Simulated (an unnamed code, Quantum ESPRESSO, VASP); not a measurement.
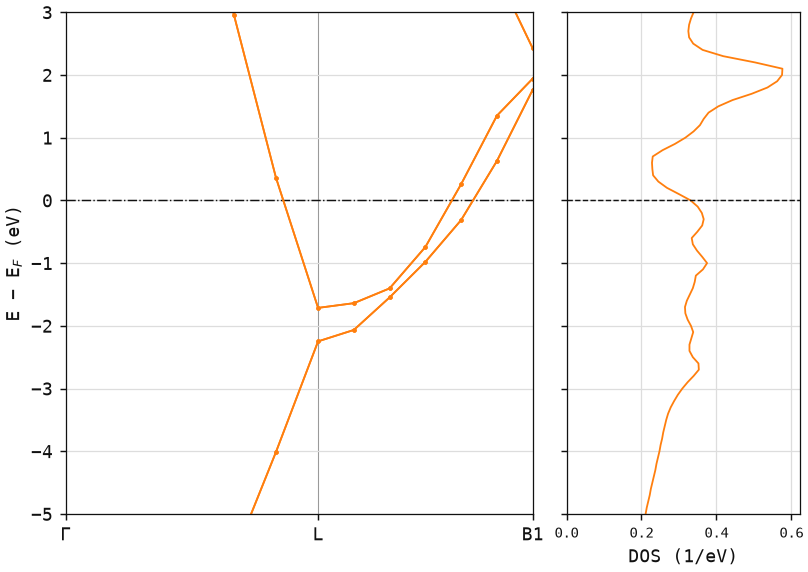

Band structure and density of states. Energies are counted from the Fermi level.

Question: Which of these calculations gave it?
A. Cd, space group R-3m, 1 atom in the primitive cell (a = 3.216 Å, c = 7.348 Å (hexagonal axes)); PBE-LDA+SOC
B. rocksalt CoO, space group Fm-3m (No. 225), 2 atoms in the primitive cell (cubic a = 4.263 Å); PBEsol+U
C. WS$_{2}$, space group P6_3/mmc, 6 atoms in the cell (a = 3.154 Å, c = 12.142 Å (hexagonal axes)); PBE
D. MoS$_{2}$, space group R3m (No. 160), 3 atoms in the primitive cell (a = 3.160 Å, c = 18.450 Å (hexagonal axes)); PBEsol

Answer: A. A metal: 4 spinor bands cross the Fermi level along this path (the two partners of a degenerate pair count as two). The density of states at the Fermi level is about 0.32 per eV and cell (mean within 0.25 eV).

Computed with the unnamed code: PBE-LDA, all-electron LAPW, relativistic spinors, spin-orbit coupling, no magnetisation, 8×8×8 k mesh in the self-consistent step, cold smearing of 0.05 eV.

The density of states comes from the program's own step for it, whose mesh and broadening can differ from those of the self-consistent step. The k mesh is thin for a metal, so its Fermi level is uncertain. The cell is at 10 GPa in this functional. This isn't the form of Cd at room conditions, which is hcp. The k mesh is thin for a density of states, so fine features aren't converged. Bands are joined in order of energy, so crossings between the computed points show as kinks or gaps. In reduced coordinates of the cell that was run, L is (0.5, 0, 0) and B1 is (0.5, 0.262, −0.262).

Run times: PBEsol band structure in the unnamed code (3 atoms), 59 s on 2 threads. The times give a sense of scale. The hosts were shared, so the times are rough. The unnamed code was a development build.
